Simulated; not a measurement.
ZrS: single-point calculation

- system: ZrS (4 atoms in the cell)
- method: DFT PBE, scalar-relativistic, plane waves, PAW, no spin polarisation

The structure derives from an entry of the Crystallography Open Database. It belongs to a series of runs on one base structure; here: a random strain, with a shift of the atoms where the space group lets them move. Figures and captions count atoms from 1; the log counts them from 0 in places.

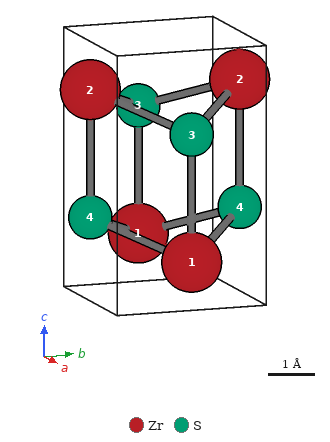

**Figure 1.** The structure as given in the input (ball-and-stick view of the cell of the calculation, seen slightly off an axis; atoms are numbered from 1 in the order of the input).

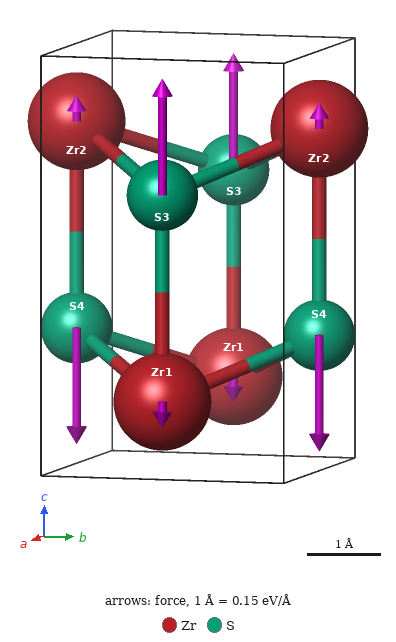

**Figure 2.** Forces on the atoms as pink arrows (ball-and-stick view of the cell of the calculation, seen slightly off an axis; atoms are numbered from 1 in the order of the input). The largest act on S3, S4 (0.24 eV/Å). The geometry is not a stationary point of this energy.

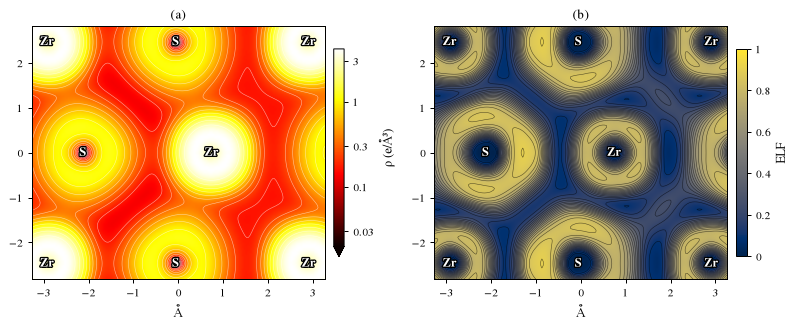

**Figure 3.** (a) valence electron density; (b) electron localisation function on the (110) plane of the conventional cell. Atoms in the plane: Zr and S. Zr–S (2.60 Å): the density is about 0.38 e/Å³ at the midpoint; the ELF is about 0.30 at the midpoint (no shared pair; the contact is polar). Zr–S (2.87 Å): ρ at the midpoint is about 0.23 e/Å³; the ELF is about 0.30 at the midpoint (no shared pair; the contact is polar). Zr–S (2.96 Å): the density is about 0.19 e/Å³ at the midpoint; the ELF is about 0.15 at the midpoint; a polar contact without a shared pair, in a metal. Away from the nuclei the density in this plane falls to 0.13 e/Å³ at its lowest. The strong features right at Zr lie inside the PAW spheres (semicore, d or f shells) and say nothing about bonding. In a PAW calculation such maps are meaningful between the atoms, not at the nuclei.

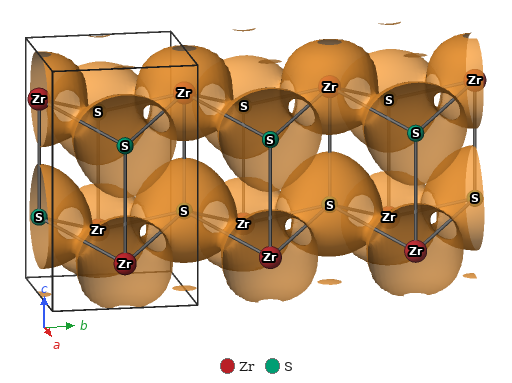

**Figure 4.** Isosurface of the valence charge density (pseudo) at 0.3 e/Å³ (orange), seen slightly off an axis. Sticks mark near contacts. The outline is the cell set on symmetry axes. At this value the density is joined into sheets; it holds about 80 % of the electrons treated as valence (semicore included). It is pinched off along the Zr–S (2.87 Å) and Zr–S (2.96 Å) contacts. On the grid the lowest density along these lines, outside the cores, is 0.37 e/Å³ (Zr–S, 2.60 Å), 0.22 e/Å³ (Zr–S, 2.87 Å) and 0.18 e/Å³ (Zr–S, 2.96 Å).

The input that produced these results follows, with the program's output.

### Input file
```yaml
crystal:
  lattice:
    - [3.493342, 0.0, 0.0]
    - [0.0, 3.493342, 0.0]
    - [0.0, 0.0, 5.8306924]
  atoms:
    - { symbol: Zr, position: [0.0, 0.5, 0.1855578592] }
    - { symbol: Zr, position: [0.5, 0.0, 0.8144421408] }
    - { symbol: S, position: [0.0, 0.5, 0.6773075315] }
    - { symbol: S, position: [0.5, 0.0, 0.3226924685] }
basis:
  ecutwfc: 420
kpoints:
  mp_grid: { grid: [12, 12, 8] }
hamiltonian:
  xc: pbe
scf:
  occupations: { method: gaussian, width: 0.1 }
output:
  forces: true
  stress: true
  eigenvalues: true
  populations: true
  write_density: true
  write_potential: true
  elf: true
  volumetric_format: npy
```

Command:
```bash
dft run input.yaml --threads 1 --pin off --max-ram 1331MiB --backend cpu --events-out ev --progress --plain --runs-dir out
```

### Log
```
Engine: dft, aarch64-unknown-linux-gnu
Pseudopotentials: kind: paw
Pseudopotential: Zr, paw, valence charge 12, recommended cutoff 420 eV (normal), Zr.paw
Pseudopotential: S, paw, valence charge 6, recommended cutoff 420 eV (normal), S.paw
Functional definition: PBE
  parameter kappa = 0.804
  parameter beta = 0.06672455060314922
  exchange = pbe_x(kappa = kappa, mu = beta*pi^2/3)
  correlation = pbe_c(beta = beta)
Crystal: 4 atoms, lattice volume = 71.154 Å³
Basis set: ecut = 420 eV, 1399 PW (Γ), exchange–correlation on 48×48×80 points (8 copies of the dense FFT grid, shifted against one another)
Bands: 22, of which v1, the nominal top of the filled ones, is band 18 counted from 1 (17 counted from 0)
Symmetry: 16 space group operations
Space group: P4/nmm (ITA 129), of the structure as read, at distance tolerance 4.1e-5 Å
k-points: 140 of 1152
Non-local potential: Zr, projectors of the file, l = 0: 3, l = 1: 2, l = 2: 2, l = 3: 2
Non-local potential: S, projectors of the file, l = 0: 2, l = 1: 2, l = 2: 2
PAW form: soft (Blöchl's): semilocal exchange-correlation on the pseudo side does not see the compensation charge
PAW one-centre angular grid: Zr, 590 points (default); XC on 64 Gauss nodes
PAW one-centre angular grid: S, 110 points (default); XC on 64 Gauss nodes
Initial density: superposition of atomic densities (neutral atoms: chi_scale 0, normalization atom), corrected by the library's trained network
Initial wavefunctions: pseudopotential atomic-orbital guess
Functional: x = pbe(κ = 0.804, μ = 0.2195149727645171), c = pbe(β = 0.06672455060314922)
SCF iter   1: F=—  HF=-10177.609411 eV  |F-HF|=—  |Δ(HF+E_count)|=         —  Δρ=3.81e-3  dr2=1.78e-2  ethr=1.77e-3  ⟨swp⟩=5.2  Hψ=13481  notcnv=0
preconditioner: auto → Kerker (q_TF=auto, 2.435 Å⁻¹)  [metal: Δε(μ)=0.019 eV  Ē_g=7.609 eV  σ=0.100 eV  W_gap=0.11  n_scr=16 (ndim 8)  ℏωp=19.7 eV  f_vac=0.000  D(μ)=1.93/eV (n_scr^D=16)]
SCF iter   2: F=—  HF=-10177.606265 eV  |F-HF|=—  |Δ(HF+E_count)|=   3.15e-3  Δρ=2.32e-3  dr2=8.12e-3  ethr=4.93e-5  ⟨swp⟩=1.1  Hψ=4230  notcnv=0
SCF iter   3: F=—  HF=-10177.605567 eV  |F-HF|=—  |Δ(HF+E_count)|=   6.98e-4  Δρ=4.49e-4  dr2=1.69e-4  ethr=2.26e-5  ⟨swp⟩=2.1  Hψ=4316  notcnv=0
SCF iter   4: F=—  HF=-10177.605564 eV  |F-HF|=—  |Δ(HF+E_count)|=   3.46e-6  Δρ=1.51e-4  dr2=1.85e-5  ethr=4.69e-7  ⟨swp⟩=2.6  Hψ=5590  notcnv=0
SCF iter   5: F=—  HF=-10177.605764 eV  |F-HF|=—  |Δ(HF+E_count)|=   2.01e-4  Δρ=5.02e-5  dr2=1.66e-6  ethr=5.15e-8  ⟨swp⟩=2.9  Hψ=5412  notcnv=0
SCF iter   6: F=-10177.605765 eV  HF=-10177.605765 eV  |F-HF|=2.57e-8  |Δ(HF+E_count)|=   1.45e-7  Δρ=1.06e-5  dr2=7.51e-8  ethr=2.78e-10  ⟨swp⟩=6.5  Hψ=20313  notcnv=0
SCF 1 converged in 6 iterations: F = -10177.605765 eV  dr2 = 7.51e-8
  greatest PAW one-centre occupation: 0.996 electrons in one spin orbital (limit 2), on the Zr atom at site 1 (counted from 0), in its partial waves of l = 0
SCF converged after 6 iterations
Free energy (F): -10177.605765 eV
Harris-Foulkes:  -10177.605765 eV  (|F-HF|=2.57e-8)
Internal energy: -10177.596182 eV  (E = F + TS)
E sigma→0 (E₀):  -10177.600973 eV
Entropy (-TS):   -0.009583 eV (-2.396 meV/atom)
Fermi energy:    14.412759 eV
--- Per-component energies (eV) ---
  E_band       = -134.390587
  E_kinetic    = 888.262084
  E_local      = -1385.500153  (includes V_loc(G=0)·N_el)
  E_nonlocal   = 215.325285
  E_hartree    = 440.454499
  E_xc         = -522.066580
  E_vxc        = -563.032151  (∫ρ·V_xc dr)
  E_paw        = -7108.579970  (= ΣΔE_a)
  E_vpaw       = -170.356202  (= ΣTr[D̂ρ^β])
  E_aug_tail   = 0.000053  (compensation charges beyond the density's cutoff)
  E_ewald      = -2705.491398
  E_smearing   = -0.009583  (= −TS)
  E_closure    = 0.000000  (closes the sum)
  Σ components = -10177.605765   (vs F -10177.605765, Δ=0.00e0)
--- Forces (eV/Å), atoms counted from 1 ---
  atom   1  Zr     0.00000000     0.00000000    -0.05377708
  atom   2  Zr    -0.00000000     0.00000000     0.05377708
  atom   3  S      0.00000000     0.00000000     0.24295445
  atom   4  S     -0.00000000     0.00000000    -0.24295445
  max |Σ_I F_I| component: 0.00e0 eV/Å
--- Stress (GPa, compression-positive) ---
        4.174630      -0.000000       0.000000
       -0.000000       4.174630       0.000000
        0.000000       0.000000      -1.203649
  P = ⅓ Tr σ = 2.3819 GPa (23.819 kbar)
--- Band table (eV; the first three rows and the last of 140) ---
  k-point 0: bands = ["-35.1423", "-35.0699", "-13.3711", "-13.1782", "-13.1782", "-13.0406", "-13.0041", "-13.0041", "-1.1378", "0.2607", "7.7584", "10.2839", "10.2839", "10.9177", "11.3592", "11.5883", "11.5883", "13.2030", "14.4547", "14.9771", "14.9771", "15.0182"]
  k-point 1: bands = ["-35.1420", "-35.0701", "-13.3654", "-13.1774", "-13.1774", "-13.0479", "-13.0049", "-13.0049", "-1.1007", "0.2431", "7.7034", "10.2538", "10.2538", "10.6415", "11.3914", "11.6301", "11.6301", "13.1361", "14.8741", "14.9703", "14.9703", "15.0359"]
  k-point 2: bands = ["-35.1414", "-35.0707", "-13.3505", "-13.1754", "-13.1754", "-13.0666", "-13.0070", "-13.0070", "-1.0041", "0.1931", "7.5839", "10.1077", "10.1878", "10.1878", "11.4784", "11.7238", "11.7238", "12.9684", "14.9581", "14.9581", "15.0823", "15.7663"]
  k-point 139: bands = ["-35.0695", "-35.0695", "-13.4469", "-13.4469", "-13.2030", "-13.2030", "-13.1458", "-13.1458", "0.3102", "0.3102", "7.7801", "7.7801", "8.9280", "8.9280", "10.1098", "10.1098", "12.6923", "12.6923", "17.4960", "17.4960", "17.9027", "17.9027"]
--- Löwdin populations: 4 sites ---
  site symbol       q [e]
     0     Zr     11.6867
     1     Zr     11.6867
     2      S      6.1814
     3      S      6.1814
  spilling = 0.007327 (of n_electrons = 36.000000)
```

### File populations.tsv
```
# site	symbol	l	j	q
# orbitals = lowdin
# n_electrons = 36.000000
# spilling = 0.007327
0	Zr	0_4S	-	1.958437
0	Zr	0_5S	-	0.537522
0	Zr	1_4P	-	5.987019
0	Zr	2_4D	-	3.203745
1	Zr	0_4S	-	1.958437
1	Zr	0_5S	-	0.537522
1	Zr	1_4P	-	5.987019
1	Zr	2_4D	-	3.203745
2	S	0_3S	-	1.647463
2	S	1_3P	-	4.533936
3	S	0_3S	-	1.647463
3	S	1_3P	-	4.533936
```

### Key numbers

| quantity | value |
| --- | --- |
| outcome | converged |
| space group (tolerance 0.01 Å) | P4/nmm (129) |
| electrons treated | 36 |
| free energy | −10177.6058 eV |
| Fermi energy | 14.413 eV |
| gap on the k-point mesh | none (metallic) |
| pressure | 2.38 GPa |
| largest force (length of the vector) | 0.243 eV/Å |
| hardware | 1 thread of an Arm (aarch64) CPU, shared host |
| wall time | 27 s |
| peak memory | 0.43 GiB |
